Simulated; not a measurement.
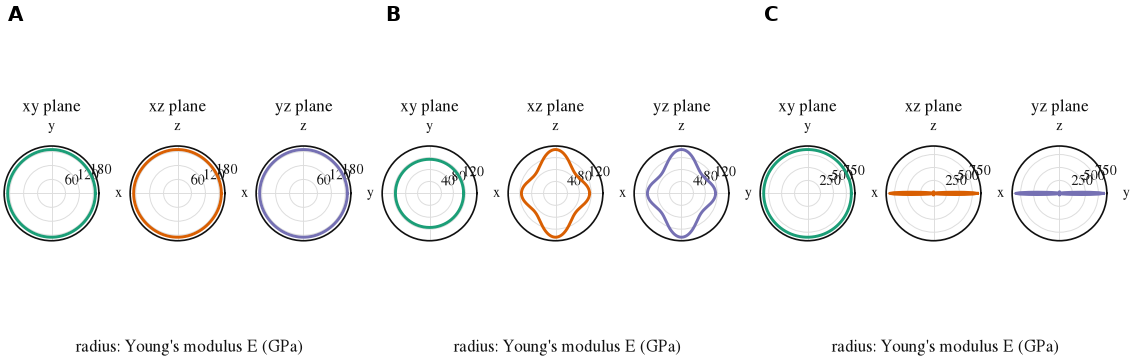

Each panel shows the Young's modulus as a function of direction in the xy, xz and yz planes for one of these solids: BN, P6_3/mmc (No. 194), 9.0 Å³/atom; CaO, Fm-3m (No. 225), 13.9 Å³/atom; GaAs, P6_3mc (No. 186), 22.7 Å³/atom.

Calculation: plane-wave DFT, no spin polarisation; elastic constants in Voigt order on the axes of the given cell. Level: PBE.

> Which panel belongs to which solid?

A is CaO (E along x, y, z: 189, 189, 189 GPa); B is GaAs (E along x, y, z: 114, 114, 147 GPa); C is BN (E along x, y, z: 847, 847, 32.3 GPa).

For BN, limits of the calculation: cell stressed by over 3 GPa.

Timing: 3 timed runs behind this (PBE elastic-constant) took 39 s to 3 min of wall time each, on 2 threads of Arm Neoverse V2 or Intel Xeon at 2.5 GHz (Skylake/Cascade Lake). Shared hosts; development build.
